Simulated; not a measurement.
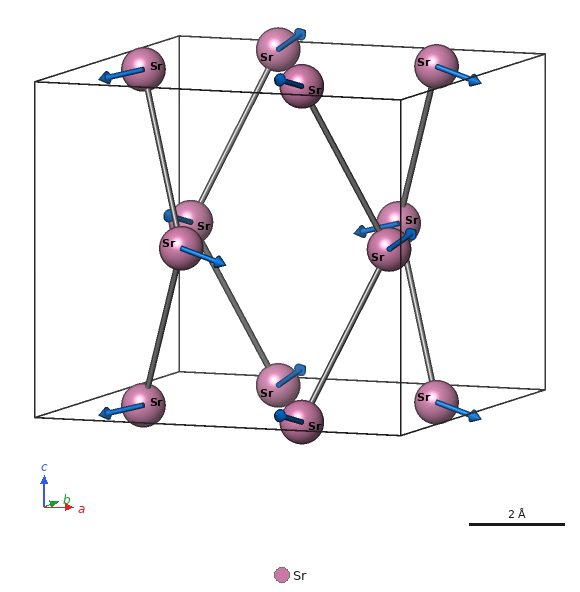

A symmetric starting cell of Sr. The blue arrows show how the atoms are displaced (without the part that the change of the cell carries along), magnified 20 times. Besides, the cell is strained by −0.3 % along c and −3.3 % across it (volume −6.9 %). The picture is a ball-and-stick view of the conventional cell (2 times the calculation's cell), seen slightly off an axis. Lengths and directions refer to the drawn axes.

All numbers below come from an electronic-structure code, DFT PBE, scalar-relativistic, plane waves, PAW. Settings: plane-wave cutoff 420 eV; k-point mesh 8 × 8 × 8; occupations gaussian; smearing width 0.1 eV; no spin polarisation.

Describe the displacements and the computed response.

Answer. Atoms are displaced by 0.06 Å relative to the cell. No relaxation follows. The starting cell wasn't computed here and needn't be at equilibrium, so pressure and forces aren't due to the change alone. The pressure is 0.5 GPa (not all of it need come from the change, since the unchanged cell can be under pressure at this level too). The principal stresses (compression positive) are −0.2 GPa along c and 0.9 GPa across it. The largest forces, 0.43 eV/Å, act on 4 Sr atoms of the calculation's cell. The forces mostly point back along the displacements (cosine −0.86). Among the bonded contacts that change: Sr–Sr 3.871 → 3.650 Å, Sr–Sr 4.395 → 4.226 to 4.312 Å. The space group (tolerance 0.01 Å) goes from I4/mcm (No. 140) to I-4 (No. 82).

The PBE single point behind this (4 atoms in its input) took 16 s of wall time on one thread (processor not recorded). Launch command: `dft run input.yaml --threads 1 --pin off --max-ram 1331MiB --backend cpu --events-out ev --progress --plain --runs-dir out`. The program was a development build.
